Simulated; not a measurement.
## VClO: a failed or faulty run and its cure

System: VClO (6 atoms in the cell).
Method of the first run: DFT, r2SCAN, plane waves, PAW, Ueff = -5 eV on V d, spin-polarised.

The structure derives from an entry of the Crystallography Open Database. Some settings of this run were made unusual or wrong on purpose. Text and figures count atoms from 1; the logs count them from 0 in places.

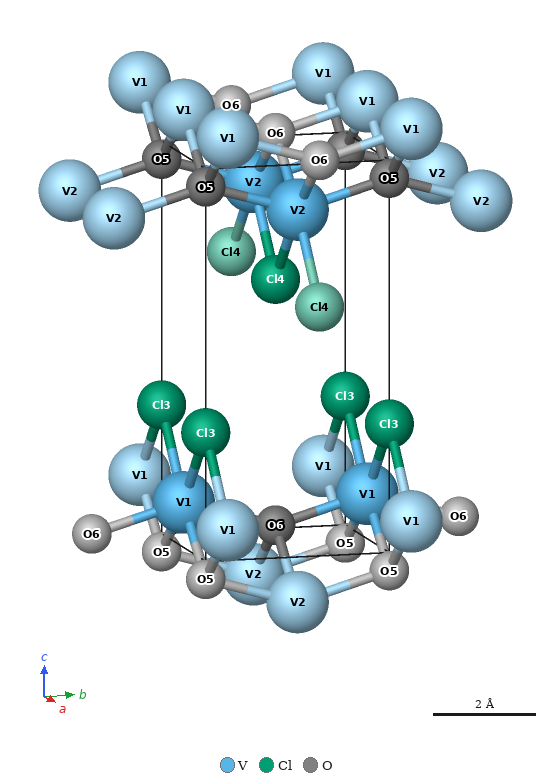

The input geometry (ball-and-stick view of the cell of the calculation, set on other vectors, seen slightly off an axis; neighbours outside the cell are drawn fainter; atoms are numbered from 1 in the order of the input). Near neighbours in the crystal (not all of them lie inside the picture): V has 2 Cl at 2.35 Å and 4 O at 1.96 to 2.07 Å; Cl has 2 V at 2.35 Å; O has 4 V at 1.96 to 2.07 Å.

### The input, the first run
```yaml
crystal:
  lattice:
    - [3.76144931, 0.0, 0.0]
    - [0.0, 3.28380495, 0.0]
    - [0.0, 0.0, 7.87118096]
  atoms:
    - { symbol: V, position: [0.0, 0.5, 0.1148], spin: 1.5 }
    - { symbol: V, position: [0.5, 0.0, 0.8852], spin: 1.5 }
    - { symbol: Cl, position: [0.0, 0.0, 0.3279] }
    - { symbol: Cl, position: [0.5, 0.5, 0.6721] }
    - { symbol: O, position: [0.0, 0.0, 0.9542] }
    - { symbol: O, position: [0.5, 0.5, 0.0458] }
kpoints:
  mp_grid: { grid: [5, 6, 3], shift: [0, 0, 0] }
magnetization:
  spin_polarized: true
scf:
  occupations: { method: cold, width: 0.0879 }
  max_iter: 80
hamiltonian:
  pseudopotentials: { kind: paw }
  xc: r2scan
  hubbard: { sites: [{ species: V, l: d, u_eff: -5.0 }] }
basis:
  ecutwfc: 500
output:
  forces: true
  stress: true
  eigenvalues: true
```

Command:
```bash
dft run input.yaml --threads 1 --pin off --max-ram 2560MiB --backend cpu --events-out ev --progress --plain --runs-dir out
```

Hardware: 1 thread of an x86-64 CPU, shared host.

### Output, shortened to warnings, some set-up lines, iterations and results (the first run)
```
WARN: the starting moments were not kept: the SCF closed with an absolute magnetisation of 1.4e-5 μB, where they sum to 3 μB in size (2 sites). That is at most 0.1 of that sum. Measured as dr2_m measures the in/out step, that magnetisation stands 8.3e-11 eV from none, at or under the dr2_threshold of 1.0e-7 eV: it is no larger than a step whose dr2_m would equal this threshold. The system may …
Basis set: ecut = 500 eV, 2419 PW (Γ), exchange–correlation on 120×96×240 points (64 copies of the dense FFT grid, shifted against one another)
Symmetry: 8 space group operations
k-points: 24 of 90
Initial density: superposition of atomic densities (chi_scale 0.1, normalization cell, long waves kept (reshape's long-wave potential 0.51 eV rms))
[...]
SCF iter   1: F=—  HF=-9169.006841 eV  |F-HF|=—  |Δ(HF+E_count)|=         —  Δρ=1.94e-1 (↑1.32e-1 ↓1.94e-1)  dr2=2.69e2  dr2_τ=1.21e0  dr2_m=1.14e0  M=1.043 μB ∫|m|=1.113 μB  …
SCF iter   2: F=—  HF=-9157.758086 eV  |F-HF|=—  |Δ(HF+E_count)|=    1.12e1  Δρ=9.45e-2 (↑9.45e-2 ↓3.89e-2)  dr2=1.21e1  dr2_τ=9.90e-1  dr2_m=1.91e0  M=-0.057 μB ∫|m|=0.092 …
SCF iter   3: F=—  HF=-9156.089977 eV  |F-HF|=—  |Δ(HF+E_count)|=    1.67e0  Δρ=4.71e-2 (↑4.71e-2 ↓2.48e-2)  dr2=4.12e0  dr2_τ=3.56e-2  dr2_m=7.59e-1  M=0.131 μB ∫|m|=0.184 …
SCF iter   4: F=—  HF=-9155.696780 eV  |F-HF|=—  |Δ(HF+E_count)|=   3.93e-1  Δρ=2.88e-2 (↑1.47e-2 ↓2.88e-2)  dr2=3.39e0  dr2_τ=2.33e-2  dr2_m=2.50e-1  M=0.321 μB ∫|m|=0.338 …
SCF iter   5: F=—  HF=-9155.317255 eV  |F-HF|=—  |Δ(HF+E_count)|=   3.80e-1  Δρ=1.74e-2 (↑1.15e-2 ↓1.74e-2)  dr2=1.10e0  dr2_τ=5.25e-3  dr2_m=1.59e-1  M=0.233 μB ∫|m|=0.251 …
[... 20 lines ...]
SCF iter  26: F=-9155.133897 eV  HF=-9155.133897 eV  |F-HF|=6.32e-9  |Δ(HF+E_count)|=   1.42e-8  S|Δr|=    0.00e0  Δρ=1.97e-6 (↑1.97e-6 ↓1.95e-6)  dr2=1.08e-8  dr2_τ=1.99e-10 …
SCF iter  27: F=-9155.133897 eV  HF=-9155.133897 eV  |F-HF|=2.52e-9  |Δ(HF+E_count)|=   6.10e-9  S|Δr|=    0.00e0  Δρ=1.54e-6 (↑1.54e-6 ↓1.19e-6)  dr2=3.12e-9  dr2_τ=7.87e-11 …
SCF iter  28: F=-9155.133897 eV  HF=-9155.133897 eV  |F-HF|=4.11e-10  |Δ(HF+E_count)|=   3.16e-9  S|Δr|=    0.00e0  Δρ=7.07e-7 (↑7.07e-7 ↓6.79e-7)  dr2=4.76e-10  …
SCF iter  29: F=-9155.133897 eV  HF=-9155.133897 eV  |F-HF|=1.53e-10  |Δ(HF+E_count)|=  3.98e-10  S|Δr|=    0.00e0  Δρ=2.66e-7 (↑2.66e-7 ↓2.45e-7)  dr2=2.11e-10  …
SCF 1 converged in 29 iterations: F = -9155.133897 eV  dr2 = 2.11e-10
WARN: the starting moments were not kept: the SCF closed with an absolute magnetisation of 1.4e-5 μB, where they sum to 3 μB in size (2 sites). That is at most 0.1 of that sum. Measured as dr2_m measures the in/out step, that magnetisation stands 8.3e-11 eV from none, at or under the dr2_threshold …
this state was not tested for a lower state beside it, because cold or Methfessel-Paxton smearing, or corrected tetrahedra, fill the levels in a way that the test cannot read (fill_not_monotonic; see scf.lower_state_search)
SCF converged after 29 iterations
Magnetization: 0.0000 μB (26.0000 up, 26.0000 down)
Absolute magnetization: 0.0000 μB (∫|ρ↑−ρ↓|, with the PAW one-centre terms)
Spin contamination: 0.0000 ħ² per cell (⟨S²⟩ above its minimum at these occupations)
Per-site moments (μB) at R_I (Å): [(5.115428694086764e-6, 0.807499206403755), (5.115428694017652e-6, 0.807499206403755), (-2.648993265139683e-8, 0.968219510846493), (-2.648993256755613e-8, 0.9682195108464929), (1.0571137371926027e-7, 0.807499206403755), (1.0571137364811076e-7, 0.807499206403755)]
Free energy (F): -9155.133897 eV
Harris-Foulkes:  -9155.133897 eV  (|F-HF|=1.53e-10)
Internal energy: -9155.132866 eV  (E = F + TS)
E sigma→0 (E₀):  -9155.133553 eV
Entropy (-TS):   -0.001032 eV (-0.172 meV/atom)
[...]
```

Diagnose this run and give a change of the input that cures it.

Answer. This input holds a deliberate fault: an enormous or negative U (`hamiltonian.hubbard`). Such a U lies far outside the physical range. The program still converged; that alone doesn't make its numbers results for the intended system. Warnings of the run: starting moments were lost or changed; no lower state was ruled out.

A run of the same system that converges differs from this input as follows (lines with − go, lines with + come):
```diff
-  max_iter: 80
-  hubbard: { sites: [{ species: V, l: d, u_eff: -5.0 }] }
+  hubbard:
+    projectors: all-electron-ortho-atomic
+    sites: [{ species: V, l: d, u_eff: 3.07 }]
```

### Output, shortened to warnings, some set-up lines, iterations and results (the second run)
```
Basis set: ecut = 500 eV, 2419 PW (Γ), exchange–correlation on 120×96×240 points (64 copies of the dense FFT grid, shifted against one another)
Symmetry: 8 space group operations
k-points: 24 of 90
Initial density: superposition of atomic densities (chi_scale 0.1, normalization cell, long waves kept (reshape's long-wave potential 0.51 eV rms))
[...]
SCF iter   1: F=—  HF=-9146.505216 eV  |F-HF|=—  |Δ(HF+E_count)|=         —  Δρ=1.55e-1 (↑1.55e-1 ↓4.27e-2)  dr2=9.96e1  dr2_τ=6.16e-1  dr2_m=3.64e0  M=4.010 μB ∫|m|=6.515 μB …
SCF iter   2: F=—  HF=-9140.367960 eV  |F-HF|=—  |Δ(HF+E_count)|=    6.14e0  Δρ=4.25e-2 (↑4.25e-2 ↓2.26e-2)  dr2=3.43e0  dr2_τ=2.80e-1  dr2_m=4.27e-1  M=4.000 μB ∫|m|=4.833 …
SCF iter   3: F=—  HF=-9141.215474 eV  |F-HF|=—  |Δ(HF+E_count)|=   8.48e-1  Δρ=3.06e-2 (↑3.06e-2 ↓1.56e-2)  dr2=1.87e0  dr2_τ=1.40e-2  dr2_m=2.41e-1  M=4.000 μB ∫|m|=4.811 …
SCF iter   4: F=—  HF=-9141.862239 eV  |F-HF|=—  |Δ(HF+E_count)|=   6.47e-1  Δρ=1.69e-2 (↑1.69e-2 ↓7.50e-3)  dr2=6.11e-1  dr2_τ=8.24e-3  dr2_m=4.18e-2  M=4.000 μB ∫|m|=4.634 …
SCF iter   5: F=—  HF=-9142.258526 eV  |F-HF|=—  |Δ(HF+E_count)|=   3.96e-1  Δρ=9.19e-3 (↑9.19e-3 ↓7.32e-3)  dr2=8.01e-2  dr2_τ=2.95e-3  dr2_m=4.20e-2  M=4.000 μB ∫|m|=4.482 …
[... 26 lines ...]
SCF iter   3: F=—  HF=-9143.064770 eV  |F-HF|=—  |Δ(HF+E_count)|=   4.45e-7  Δρ=2.69e-6 (↑2.69e-6 ↓2.42e-6)  dr2=3.65e-8  dr2_τ=4.19e-10  dr2_m=1.05e-9  M=4.000 μB ∫|m|=4.124 …
SCF iter   4: F=-9143.064770 eV  HF=-9143.064770 eV  |F-HF|=1.95e-10  |Δ(HF+E_count)|=   2.00e-8  Δρ=3.03e-7 (↑3.03e-7 ↓2.59e-7)  dr2=2.51e-10  dr2_τ=1.02e-11  dr2_m=9.12e-12 …
SCF iter   1: F=—  HF=-9143.064770 eV  |F-HF|=—  |Δ(HF+E_count)|=         —  Δρ=2.31e-6 (↑2.31e-6 ↓2.25e-6)  dr2=3.12e-8  dr2_τ=1.70e-10  dr2_m=1.29e-11  M=4.000 μB …
SCF iter   2: F=—  HF=-9143.064771 eV  |F-HF|=—  |Δ(HF+E_count)|=   3.30e-7  Δρ=1.78e-5 (↑1.78e-5 ↓1.60e-5)  dr2=2.20e-6  dr2_τ=2.23e-8  dr2_m=9.96e-9  M=4.000 μB ∫|m|=4.124 …
SCF iter   3: F=-9143.064770 eV  HF=-9143.064770 eV  |F-HF|=2.10e-8  |Δ(HF+E_count)|=   3.43e-7  Δρ=3.39e-6 (↑3.39e-6 ↓2.36e-6)  dr2=3.16e-8  dr2_τ=5.06e-10  dr2_m=1.66e-9  …
an SCF along what the orbitals of the run's state read of its open shells (or to have them read: on a GPU, or by another smearing), with 4 of the crystal's symmetry operations given up, reached no lower state that the run goes on to. This is no proof of a minimum
this state was not tested for a lower state beside it, because cold or Methfessel-Paxton smearing, or corrected tetrahedra, fill the levels in a way that the test cannot read (fill_not_monotonic; see scf.lower_state_search)
SCF converged after 25 iterations
Magnetization: 4.0000 μB (28.0000 up, 24.0000 down)
Absolute magnetization: 4.1227 μB (∫|ρ↑−ρ↓|, with the PAW one-centre terms)
Spin contamination: 0.0184 ħ² per cell (⟨S²⟩ above its minimum at these occupations)
Per-site moments (μB) at R_I (Å): [(1.5459005839776128, 0.807499206403755), (1.5459005839776132, 0.807499206403755), (-0.003540988182633951, 0.968219510846493), (-0.0035409881826339957, 0.9682195108464929), (0.0013050364319145422, 0.807499206403755), (0.001305036431914437, 0.807499206403755)]
Free energy (F): -9143.064770 eV
Harris-Foulkes:  -9143.064770 eV  (|F-HF|=1.20e-9)
Internal energy: -9143.064770 eV  (E = F + TS)
E sigma→0 (E₀):  -9143.064770 eV
Fermi energy:    7.156177 eV
Step filling:    the computed levels leave a gap of 2.3330 eV = 26.5 smearing widths at the electron count; against every level under it full and every level over it empty, smearing changes F+E_penalty+E_count by +1.62e-80 meV and its σ→0 estimate by -3.49e-77 meV
--- Per-component energies (eV) ---
  E_band       = -639.140919
  E_kinetic    = 1346.131165
  E_local      = -6466.738934  (includes V_loc(G=0)·N_el)
  E_nonlocal   = 63.255340
  E_hartree    = 2845.734377
  E_xc         = -608.704608
  E_vxc        = -848.138666  (∫ρ·V_xc dr)
  E_hubbard    = 3.152229  (on-site DFT+U / exact-exchange correction)
  E_vhub       = -3.627915  (the Hubbard potential's part of the band-sum identity)
  E_paw        = -3897.245680  (= ΣΔE_a)
  E_vpaw       = -472.965999  (= ΣTr[D̂ρ^β])
  E_aug_tail   = 0.002511  (compensation charges beyond the density's cutoff)
  E_vtau       = 51.485453  (kinetic-family band-sum trace: ∫τ·v_τ [+ j·A + Jᵃ·Aᵃ] dr)
  E_ewald      = -2427.782913
  E_core_change = -0.868257  (= ΣΔE_core)
  E_smearing   = 0.000000  (= −TS)
  E_closure    = -0.000000  (closes the sum)
  Σ components = -9143.064770   (vs F -9143.064770, Δ=0.00e0)
--- Forces (eV/Å), atoms counted from 1 ---
  atom   1  V      0.00000000     0.00000000     0.06688889
  atom   2  V      0.00000000     0.00000000    -0.06688889
  atom   3  Cl     0.00000000     0.00000000     0.54447312
  atom   4  Cl     0.00000000     0.00000000    -0.54447312
  atom   5  O      0.00000000     0.00000000    -0.00649333
[...]
```

### The two runs side by side

| quantity | the first run | the second run |
| --- | --- | --- |
| outcome | converged | converged |
| free energy per atom (eV) | −1525.8556 | −1523.8441 |
| gap on the mesh (eV) | – | 2.33 |
| net moment of the cell (μB) | 0.00 | 4.00 |
| absolute moment of the cell (μB) | 0.00 | 4.12 |
| pressure (GPa) | −4.86 | 5.80 |
| largest force (eV/Å) | 0.728 | 0.544 |
| irreducible k-points | 24 | 24 |
| plane waves at Γ | 2419 | 2419 |
| SCF iterations | 29 | – |
| wall time (shared host) | 67 s | 2.6 min |

The total energies belong to different models, so their difference says nothing on which is more stable or more accurate. The net moment of the cell goes from 0.00 to 4.00 μB. The pressure goes from −4.86 to 5.80 GPa. The largest force goes from 0.728 to 0.544 eV/Å.

Notes on the second run: Warnings of the run: no lower state was ruled out. The cell is under a pressure of 5.8 GPa at this level, so it is not at its volume of zero pressure.
